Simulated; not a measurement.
Run report: Ta16H, nudged elastic band (part 1 of 2)

- system: Ta16H (defect cell, 17 atoms in the cell)
- method: DFT PBE, scalar-relativistic, plane waves, PAW, no spin polarisation

The structure derives from a Materials Project entry. It belongs to a series of runs on one base structure; here: climbing-image band for the jump of H by 1.18 A. Figures and captions count atoms from 1; the log counts them from 0 in places.

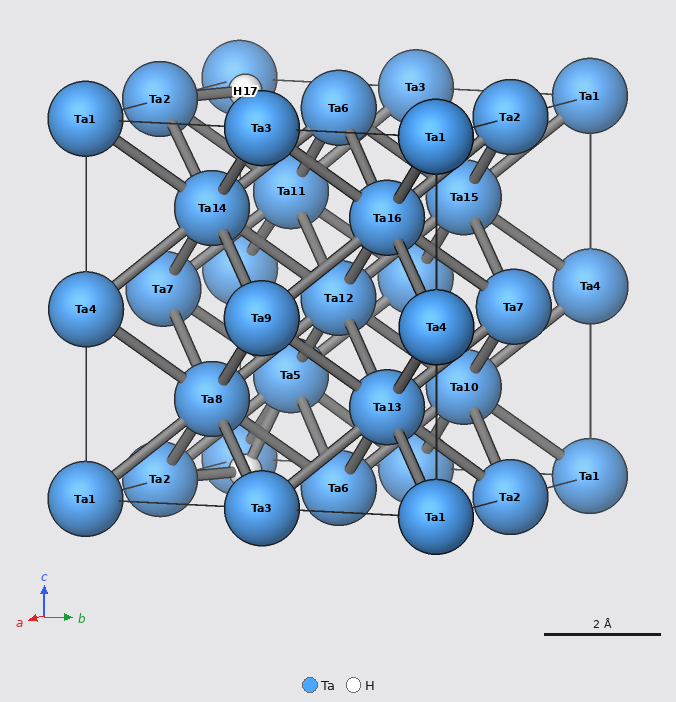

**Figure 1.** The starting structure (ball-and-stick view of the cell of the calculation, seen slightly off an axis; atoms are numbered from 1 in the order of the input).

**Results in brief**

- outcome: converged
- highest image above the start: 0.197 eV
- highest image above the end: 0.197 eV
- electrons treated: 209
- hardware: 4 threads of Arm Neoverse V1, 24 GiB of memory available, shared host
- wall time: 22 min (CPU time 59 min)
- peak memory: 4.5 GiB

Spin–orbit coupling is left out, which matters for Ta. The order of the saddle point was not checked.

**The input**
```yaml
crystal:
  lattice:
    - [6.6381247865, 0.0, 0.0]
    - [0.0, 6.6381247865, 0.0]
    - [0.0, 0.0, 6.6381247865]
  atoms:
    - { symbol: Ta, position: [-0.0079644863, -0.0051759768, 2.31097e-05] }
    - { symbol: Ta, position: [0.5079473249, -0.0051620962, 1.99125e-05] }
    - { symbol: Ta, position: [-0.0006370936, 0.5016800826, -2.1295e-06] }
    - { symbol: Ta, position: [0.0010947806, 0.0005055112, 0.4999901448] }
    - { symbol: Ta, position: [0.2499918914, 0.2551445183, 0.2579143534] }
    - { symbol: Ta, position: [0.5006343959, 0.5016778588, -5.0489e-06] }
    - { symbol: Ta, position: [0.4988989955, 0.0005082369, 0.4999890534] }
    - { symbol: Ta, position: [0.7500038372, 0.2494944888, 0.2489104174] }
    - { symbol: Ta, position: [-0.0007731534, 0.5008836234, 0.5000061783] }
    - { symbol: Ta, position: [0.2499983585, 0.7482385866, 0.2507093943] }
    - { symbol: Ta, position: [0.2499990359, 0.2551125727, 0.7420940059] }
    - { symbol: Ta, position: [0.5007756085, 0.5008805734, 0.5000021295] }
    - { symbol: Ta, position: [0.7499957117, 0.7491189277, 0.2507653485] }
    - { symbol: Ta, position: [0.7500033242, 0.2494768403, 0.7511168115] }
    - { symbol: Ta, position: [0.2500009641, 0.7482595904, 0.7492965517] }
    - { symbol: Ta, position: [0.7500010691, 0.749130663, 0.7492050907] }
    - { symbol: H, position: [0.2499899877, 0.1247830502, 3.42546e-05] }
basis:
  ecutwfc: 420
  xc_grid: 2
kpoints:
  mp_grid: { grid: [4, 4, 4], shift: [0.5, 0.5, 0.5] }
hamiltonian:
  xc: pbe
scf:
  occupations: { method: gaussian, width: 0.1 }
output:
  forces: true
neb:
  images: 5
  f_tol: 0.05
  max_iterations: 70
  order_check: false
  final_atoms:
    - { symbol: Ta, position: [-0.0051759768, -0.0079644863, 2.31097e-05] }
    - { symbol: Ta, position: [0.5016800826, -0.0006370936, -2.1295e-06] }
    - { symbol: Ta, position: [-0.0051620962, 0.5079473249, 1.99125e-05] }
    - { symbol: Ta, position: [0.0005055112, 0.0010947806, 0.4999901448] }
    - { symbol: Ta, position: [0.2551445183, 0.2499918914, 0.2579143534] }
    - { symbol: Ta, position: [0.5016778588, 0.5006343959, -5.0489e-06] }
    - { symbol: Ta, position: [0.5008836234, -0.0007731534, 0.5000061783] }
    - { symbol: Ta, position: [0.7482385866, 0.2499983585, 0.2507093943] }
    - { symbol: Ta, position: [0.0005082369, 0.4988989955, 0.4999890534] }
    - { symbol: Ta, position: [0.2494944888, 0.7500038372, 0.2489104174] }
    - { symbol: Ta, position: [0.2551125727, 0.2499990359, 0.7420940059] }
    - { symbol: Ta, position: [0.5008805734, 0.5007756085, 0.5000021295] }
    - { symbol: Ta, position: [0.7491189277, 0.7499957117, 0.2507653485] }
    - { symbol: Ta, position: [0.7482595904, 0.2500009641, 0.7492965517] }
    - { symbol: Ta, position: [0.2494768403, 0.7500033242, 0.7511168115] }
    - { symbol: Ta, position: [0.749130663, 0.7500010691, 0.7492050907] }
    - { symbol: H, position: [0.1247830502, 0.2499899877, 3.42546e-05] }
```

Launched with:
```bash
dft run input.yaml --threads 4 --pin off --max-ram 8192MiB --backend cpu --events-out ev --progress --plain --runs-dir out
```

**Output**
```
Warning: neb: disabling space-group detection — the band's intermediate images generally break the endpoint symmetry, so no spatial operation reduces the k-mesh or symmetrises the density, except that a semilocal band can use its path's symmetry ahead of convergence; time reversal is kept, so that k and −k are solved as one point where they differ and the mesh holds both, and exact exchange and, on two spinor components, a DFT+U term hold to it where the run has them: on two components no moment then forms, and a state that bears one, which a typed moment (crystal.atoms[].spin; refused beside efield: under a hybrid functional) reaches, can lie lower, under hf by electronvolts; crystal.symmetry.detect: false (a key that needs symmetry detection or time reversal refuses this as the deck is read) with time_reversal: false beside it drops time reversal too
Engine: dft, aarch64-unknown-linux-gnu
Pseudopotentials: kind: paw
Pseudopotential: Ta, paw, valence charge 13, recommended cutoff 420 eV (normal), Ta.paw
Pseudopotential: H, paw, valence charge 1, recommended cutoff 420 eV (normal), H.paw
Functional definition: PBE
  parameter kappa = 0.804
  parameter beta = 0.06672455060314922
  exchange = pbe_x(kappa = kappa, mu = beta*pi^2/3)
  correlation = pbe_c(beta = beta)
parallel-image band execution: 4 concurrent image workers
NEB image 0
Crystal: 17 atoms, lattice volume = 292.507 Å³
Basis set: ecut = 420 eV, 5743 PW (Γ), exchange–correlation on 90×90×90 points (8 copies of the dense FFT grid, shifted against one another)
Bands: 126, of which v1, the nominal top of the filled ones, is band 105 counted from 1 (104 counted from 0)
Symmetry: 1 space group operations
k-points: 32 of 64 (time reversal used)
Non-local potential: Ta, projectors of the file, l = 0: 3, l = 1: 2, l = 2: 2, l = 3: 1
Non-local potential: H, projectors of the file, l = 0: 2, l = 1: 1
PAW form: soft (Blöchl's): semilocal exchange-correlation on the pseudo side does not see the compensation charge
PAW one-centre angular grid: Ta, 590 points (default); XC on 64 Gauss nodes
PAW one-centre angular grid: H, 110 points (default); XC on 64 Gauss nodes
Initial density: superposition of atomic densities (neutral atoms: chi_scale 0, normalization atom), corrected by the library's trained network
Initial wavefunctions: pseudopotential atomic-orbital guess
Functional: x = pbe(κ = 0.804, μ = 0.2195149727645171), c = pbe(β = 0.06672455060314922)
SCF iter   1: F=—  HF=-158932.355106 eV  |F-HF|=—  |Δ(HF+E_count)|=         —  Δρ=2.96e-3  dr2=4.81e-2  ethr=1.77e-3  ⟨swp⟩=6.2  Hψ=16229  notcnv=0  defer=8
preconditioner: auto → Kerker (q_TF=auto, 2.580 Å⁻¹)  [metal: Δε(μ)=0.016 eV  Ē_g=4.270 eV  σ=0.100 eV  W_gap=0.09  n_scr=80 (ndim 8)  ℏωp=19.5 eV  f_vac=0.000  D(μ)=14.75/eV (n_scr^D=146)]
SCF iter   2: F=—  HF=-158932.349728 eV  |F-HF|=—  |Δ(HF+E_count)|=   5.38e-3  Δρ=1.65e-3  dr2=7.06e-3  ethr=2.30e-5  ⟨swp⟩=1.9  Hψ=5190  notcnv=0  defer=16
SCF iter   3: F=—  HF=-158932.350167 eV  |F-HF|=—  |Δ(HF+E_count)|=   4.39e-4  Δρ=5.64e-4  dr2=1.06e-3  ethr=3.38e-6  ⟨swp⟩=2.2  Hψ=4531  notcnv=0  defer=16
SCF iter   4: F=—  HF=-158932.350111 eV  |F-HF|=—  |Δ(HF+E_count)|=   5.62e-5  Δρ=9.78e-5  dr2=5.03e-5  ethr=5.06e-7  ⟨swp⟩=2.0  Hψ=4933  notcnv=0  defer=16
SCF iter   5: F=—  HF=-158932.349892 eV  |F-HF|=—  |Δ(HF+E_count)|=   2.19e-4  Δρ=3.53e-5  dr2=3.57e-6  ethr=2.41e-8  ⟨swp⟩=2.0  Hψ=4938  notcnv=0  defer=16
SCF iter   6: F=-158932.349892 eV  HF=-158932.349893 eV  |F-HF|=2.02e-8  |Δ(HF+E_count)|=   6.87e-7  Δρ=6.54e-6  dr2=9.41e-8  ethr=4.78e-11  ⟨swp⟩=3.2  Hψ=15870  notcnv=0
SCF 1 converged in 6 iterations: F = -158932.349892 eV  dr2 = 9.41e-8
  greatest PAW one-centre occupation: 0.999 electrons in one spin orbital (limit 2), on the Ta atom at site 8 (counted from 0), in its partial waves of l = 0
NSCF: frozen V_eff on 32 k-points
NEB image 6
SCF iter   1: F=—  HF=-158932.355051 eV  |F-HF|=—  |Δ(HF+E_count)|=         —  Δρ=2.95e-3  dr2=4.75e-2  ethr=1.77e-3  ⟨swp⟩=6.1  Hψ=16136  notcnv=0  defer=7
SCF iter   2: F=—  HF=-158932.349736 eV  |F-HF|=—  |Δ(HF+E_count)|=   5.31e-3  Δρ=1.65e-3  dr2=7.16e-3  ethr=2.27e-5  ⟨swp⟩=2.0  Hψ=5277  notcnv=0  defer=16
SCF iter   3: F=—  HF=-158932.350163 eV  |F-HF|=—  |Δ(HF+E_count)|=   4.27e-4  Δρ=5.58e-4  dr2=1.04e-3  ethr=3.43e-6  ⟨swp⟩=2.2  Hψ=4536  notcnv=0  defer=16
SCF iter   4: F=—  HF=-158932.350101 eV  |F-HF|=—  |Δ(HF+E_count)|=   6.21e-5  Δρ=9.76e-5  dr2=4.91e-5  ethr=4.98e-7  ⟨swp⟩=2.0  Hψ=4927  notcnv=0  defer=16
SCF iter   5: F=—  HF=-158932.349892 eV  |F-HF|=—  |Δ(HF+E_count)|=   2.09e-4  Δρ=3.51e-5  dr2=3.74e-6  ethr=2.35e-8  ⟨swp⟩=2.0  Hψ=4939  notcnv=0  defer=16
SCF iter   6: F=—  HF=-158932.349893 eV  |F-HF|=—  |Δ(HF+E_count)|=   6.14e-7  Δρ=6.58e-6  dr2=1.09e-7  ethr=1.79e-9  ⟨swp⟩=2.0  Hψ=5048  notcnv=0  defer=16
SCF iter   7: F=-158932.349893 eV  HF=-158932.349893 eV  |F-HF|=1.29e-8  |Δ(HF+E_count)|=   1.79e-8  Δρ=1.44e-6  dr2=1.54e-8  ethr=4.78e-11  ⟨swp⟩=4.0  Hψ=12197  notcnv=0
SCF 2 converged in 7 iterations: F = -158932.349893 eV  dr2 = 1.54e-8
[... from here on the iterations of each SCF are left out, up to the last one ...]
NSCF: frozen V_eff on 32 k-points
NEB end point (image 0): max|allowed force component| = 1.050e-2 eV/Å (the criterion of neb.relax_end_points is 1.000e-2)
NEB end point (image 6): max|allowed force component| = 1.056e-2 eV/Å (the criterion of neb.relax_end_points is 1.000e-2)
NEB image 1
preconditioner: auto → Kerker (q_TF=auto, 2.580 Å⁻¹)  [metal: Δε(μ)=0.012 eV  Ē_g=4.269 eV  σ=0.100 eV  W_gap=0.06  n_scr=80 (ndim 8)  ℏωp=19.5 eV  f_vac=0.000  D(μ)=14.69/eV (n_scr^D=146)]
SCF 3 converged in 7 iterations: F = -158932.277109 eV  dr2 = 2.22e-8
NEB image 2
preconditioner: auto → Kerker (q_TF=auto, 2.580 Å⁻¹)  [metal: Δε(μ)=0.006 eV  Ē_g=4.268 eV  σ=0.100 eV  W_gap=0.03  n_scr=80 (ndim 8)  ℏωp=19.5 eV  f_vac=0.000  D(μ)=14.69/eV (n_scr^D=146)]
SCF 4 converged in 7 iterations: F = -158932.162424 eV  dr2 = 2.76e-8
NEB image 3
preconditioner: auto → Kerker (q_TF=auto, 2.580 Å⁻¹)  [metal: Δε(μ)=0.030 eV  Ē_g=4.262 eV  σ=0.100 eV  W_gap=0.17  n_scr=80 (ndim 8)  ℏωp=19.5 eV  f_vac=0.000  D(μ)=14.69/eV (n_scr^D=146)]
SCF 5 converged in 7 iterations: F = -158932.112148 eV  dr2 = 2.90e-8
NEB image 4
SCF 6 converged in 7 iterations: F = -158932.162424 eV  dr2 = 2.75e-8
NEB image 5
preconditioner: auto → Kerker (q_TF=auto, 2.580 Å⁻¹)  [metal: Δε(μ)=0.011 eV  Ē_g=4.269 eV  σ=0.100 eV  W_gap=0.06  n_scr=80 (ndim 8)  ℏωp=19.5 eV  f_vac=0.000  D(μ)=14.69/eV (n_scr^D=146)]
SCF 7 converged in 7 iterations: F = -158932.277109 eV  dr2 = 2.20e-8
NEB iter   1: max|band force component| = 5.828e-1 eV/Å  barrier→ = 0.2377 eV  barrier← = 0.2377 eV  Δτ_max = 0.1229 Å  (48 SCF iters)
NEB image 1
Initial density: handed on by an earlier stage of this run
Initial wavefunctions: those handed on with the density
preconditioner: auto → Kerker (q_TF=auto, 2.580 Å⁻¹)  [metal: Δε(μ)=0.002 eV  Ē_g=4.262 eV  σ=0.100 eV  W_gap=0.01  n_scr=80 (ndim 8)  ℏωp=19.5 eV  f_vac=0.000  D(μ)=15.30/eV (n_scr^D=146)]
SCF 8 converged in 7 iterations: F = -158932.234389 eV  dr2 = 8.57e-8
NEB image 2
preconditioner: auto → Kerker (q_TF=auto, 2.580 Å⁻¹)  [metal: Δε(μ)=0.007 eV  Ē_g=4.252 eV  σ=0.100 eV  W_gap=0.04  n_scr=80 (ndim 8)  ℏωp=19.5 eV  f_vac=0.000  D(μ)=15.97/eV (n_scr^D=170)]
SCF 9 converged in 7 iterations: F = -158932.093483 eV  dr2 = 9.92e-8
NEB image 3
preconditioner: auto → Kerker (q_TF=auto, 2.580 Å⁻¹)  [metal: Δε(μ)=0.063 eV  Ē_g=4.251 eV  σ=0.100 eV  W_gap=0.32  n_scr=80 (ndim 8)  ℏωp=19.5 eV  f_vac=0.000  D(μ)=16.25/eV (n_scr^D=170)]
SCF 10 converged in 7 iterations: F = -158932.030956 eV  dr2 = 8.46e-8
NEB image 4
SCF 11 converged in 8 iterations: F = -158932.093483 eV  dr2 = 3.64e-9
NEB image 5
SCF 12 converged in 7 iterations: F = -158932.234389 eV  dr2 = 8.55e-8
NEB iter   2: max|band force component| = 8.113e-1 eV/Å  barrier→ = 0.3189 eV  barrier← = 0.3189 eV  Δτ_max = 0.0621 Å  (36 SCF iters)
NEB image 1
preconditioner: auto → Kerker (q_TF=auto, 2.580 Å⁻¹)  [metal: Δε(μ)=0.005 eV  Ē_g=4.268 eV  σ=0.100 eV  W_gap=0.03  n_scr=80 (ndim 8)  ℏωp=19.5 eV  f_vac=0.000  D(μ)=14.89/eV (n_scr^D=146)]
SCF 13 converged in 7 iterations: F = -158932.299994 eV  dr2 = 2.97e-8
NEB image 2
preconditioner: auto → Kerker (q_TF=auto, 2.580 Å⁻¹)  [metal: Δε(μ)=0.008 eV  Ē_g=4.268 eV  σ=0.100 eV  W_gap=0.05  n_scr=80 (ndim 8)  ℏωp=19.5 eV  f_vac=0.000  D(μ)=14.94/eV (n_scr^D=146)]
SCF 14 converged in 7 iterations: F = -158932.200376 eV  dr2 = 3.77e-8
NEB image 3
preconditioner: auto → Kerker (q_TF=auto, 2.580 Å⁻¹)  [metal: Δε(μ)=0.018 eV  Ē_g=4.270 eV  σ=0.100 eV  W_gap=0.10  n_scr=80 (ndim 8)  ℏωp=19.5 eV  f_vac=0.000  D(μ)=15.05/eV (n_scr^D=146)]
SCF 15 converged in 7 iterations: F = -158932.152317 eV  dr2 = 4.77e-8
NEB image 4
SCF 16 converged in 7 iterations: F = -158932.200377 eV  dr2 = 3.78e-8
NEB image 5
SCF 17 converged in 7 iterations: F = -158932.299994 eV  dr2 = 2.98e-8
NEB iter   3: max|band force component| = 2.412e-1 eV/Å  barrier→ = 0.1976 eV  barrier← = 0.1976 eV  CI = image 3  Δτ_max = 0.0211 Å  (35 SCF iters)
NEB image 1
preconditioner: auto → Kerker (q_TF=auto, 2.580 Å⁻¹)  [metal: Δε(μ)=0.007 eV  Ē_g=4.267 eV  σ=0.100 eV  W_gap=0.04  n_scr=80 (ndim 8)  ℏωp=19.5 eV  f_vac=0.000  D(μ)=14.94/eV (n_scr^D=146)]
SCF 18 converged in 5 iterations: F = -158932.299882 eV  dr2 = 4.40e-8
NEB image 2
preconditioner: auto → Kerker (q_TF=auto, 2.580 Å⁻¹)  [metal: Δε(μ)=0.007 eV  Ē_g=4.267 eV  σ=0.100 eV  W_gap=0.04  n_scr=80 (ndim 8)  ℏωp=19.5 eV  f_vac=0.000  D(μ)=15.03/eV (n_scr^D=146)]
SCF 19 converged in 6 iterations: F = -158932.200774 eV  dr2 = 7.32e-9
NEB image 3
preconditioner: auto → Kerker (q_TF=auto, 2.580 Å⁻¹)  [metal: Δε(μ)=0.008 eV  Ē_g=4.268 eV  σ=0.100 eV  W_gap=0.04  n_scr=80 (ndim 8)  ℏωp=19.5 eV  f_vac=0.000  D(μ)=15.09/eV (n_scr^D=146)]
SCF 20 converged in 6 iterations: F = -158932.153393 eV  dr2 = 2.92e-8
NEB image 4
SCF 21 converged in 6 iterations: F = -158932.200774 eV  dr2 = 7.31e-9
NEB image 5
iter 1 solved again at ethr=2.91e-7 eV; its pass at ethr=3.10e-3 eV (dr2=6.09e-4 eV) is discarded
SCF iter   1: F=—  HF=-158932.300156 eV  |F-HF|=—  |Δ(HF+E_count)|=         —  Δρ=2.45e-4  dr2=6.00e-4  ethr=2.91e-7  ⟨swp⟩=2.0  Hψ=15272  notcnv=0
SCF iter   2: F=—  HF=-158932.300098 eV  |F-HF|=—  |Δ(HF+E_count)|=   5.74e-5  Δρ=1.23e-4  dr2=8.33e-5  ethr=2.87e-7  ⟨swp⟩=1.0  Hψ=4032  notcnv=0
SCF iter   3: F=—  HF=-158932.299884 eV  |F-HF|=—  |Δ(HF+E_count)|=   2.14e-4  Δρ=4.32e-5  dr2=1.07e-5  ethr=3.99e-8  ⟨swp⟩=1.9  Hψ=4770  notcnv=0
SCF iter   4: F=—  HF=-158932.299883 eV  |F-HF|=—  |Δ(HF+E_count)|=   1.86e-6  Δρ=6.62e-6  dr2=1.98e-7  ethr=5.14e-9  ⟨swp⟩=2.0  Hψ=5332  notcnv=0
SCF iter   5: F=-158932.299882 eV  HF=-158932.299883 eV  |F-HF|=3.72e-8  |Δ(HF+E_count)|=   1.08e-8  Δρ=2.55e-6  dr2=4.41e-8  ethr=4.78e-11  ⟨swp⟩=4.2  Hψ=12393  notcnv=0
SCF 22 converged in 5 iterations: F = -158932.299882 eV  dr2 = 4.41e-8
NEB image 1
NSCF: frozen V_eff on 32 k-points
NEB image 2
NSCF: frozen V_eff on 32 k-points
NEB image 4
NSCF: frozen V_eff on 32 k-points
NEB image 5
NSCF: frozen V_eff on 32 k-points
NEB image 3
NSCF: frozen V_eff on 32 k-points
the band table was solved once a step of the walk had ended and its energy, with any forces and stress, was formed, with the checks that follow a solve (16313 applications of the Hamiltonian). They found nothing against the state; the energy, forces and stress were not computed again (output.eigenvalues in the input reference)
NEB iter   4: max|band force component| = 1.897e-2 eV/Å  barrier→ = 0.1965 eV  barrier← = 0.1965 eV  CI = image 3  Δτ_max = 0.0000 Å  (28 SCF iters)
```

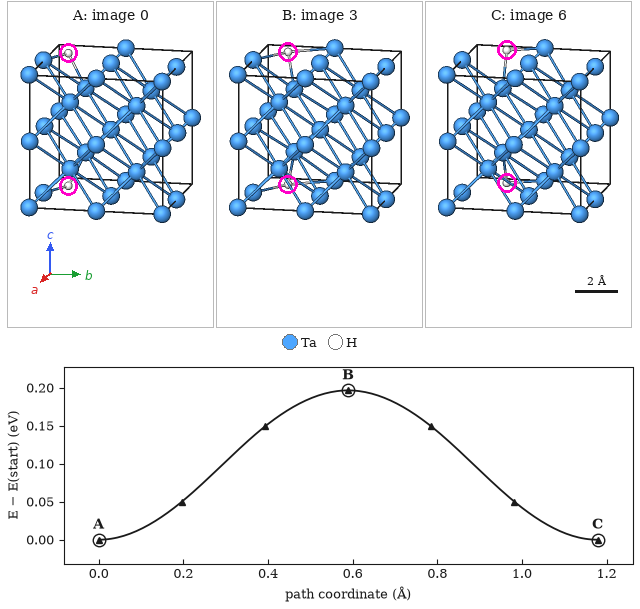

**Figure 2.** Images of the last band (counted from 0; ball-and-stick, simulation cell, seen slightly off an axis), with the moving atom and its periodic copies ringed, above the energy along the path; the line is a cubic interpolation that uses the forces. The highest image is number 3, 0.196 eV above the start and 0.197 eV above the end (the climbing image); start and end have the same energy. The path is 1.18 Å long, and H17 moves most (1.18 Å). The band converged in 4 iterations.

```
SCF converged after 6 iterations
Free energy (F): -158932.153393 eV
Harris-Foulkes:  -158932.153393 eV  (|F-HF|=2.71e-8)
Internal energy: -158932.077927 eV  (E = F + TS)
E sigma→0 (E₀):  -158932.115660 eV
Entropy (-TS):   -0.075467 eV (-4.439 meV/atom)
Fermi energy:    18.385256 eV
--- Per-component energies (eV) ---
  E_band       = -1701.815153
  E_kinetic    = 5870.150440
  E_local      = -8869.126004  (includes V_loc(G=0)·N_el)
  E_nonlocal   = 237.356125
  E_hartree    = 3073.190761
  E_xc         = -3505.352210
  E_vxc        = -3277.732323  (∫ρ·V_xc dr)
  E_paw        = -134346.922392  (= ΣΔE_a)
  E_vpaw       = -1808.845991  (= ΣTr[D̂ρ^β])
  E_aug_tail   = 0.000937  (compensation charges beyond the density's cutoff)
  E_ewald      = -21391.375584
  E_smearing   = -0.075467  (= −TS)
  E_closure    = 0.000000  (closes the sum)
  Σ components = -158932.153393   (vs F -158932.153393, Δ=0.00e0)
--- Forces (eV/Å), atoms counted from 1 ---
  atom   1  Ta    -0.00361935    -0.00361855     0.00001620
  atom   2  Ta     0.00486768    -0.00110547     0.00003062
  atom   3  Ta    -0.00110626     0.00486663     0.00003064
  atom   4  Ta     0.00455627     0.00455702     0.00002159
  atom   5  Ta    -0.00131270    -0.00131304     0.01626291
  atom   6  Ta     0.00839791     0.00839726     0.00003225
  atom   7  Ta     0.00406285    -0.00587931    -0.00002663
  atom   8  Ta     0.00164006    -0.00092650     0.00056109
  atom   9  Ta    -0.00588009     0.00406224    -0.00002658
  atom  10  Ta    -0.00092662     0.00164019     0.00056106
  atom  11  Ta    -0.00125227    -0.00125264    -0.01646152
  atom  12  Ta    -0.00536992    -0.00537059    -0.00000001
  atom  13  Ta    -0.00017828    -0.00017812    -0.00106640
  atom  14  Ta     0.00166481    -0.00094440    -0.00051692
  atom  15  Ta    -0.00094451     0.00166495    -0.00051693
  atom  16  Ta    -0.00022949    -0.00022941     0.00106552
  atom  17  H     -0.00437163    -0.00437185     0.00003297
  max |Σ_I F_I| component: 1.59e-6 eV/Å
--- Band table (eV; the first three rows and the last of 32) ---
```
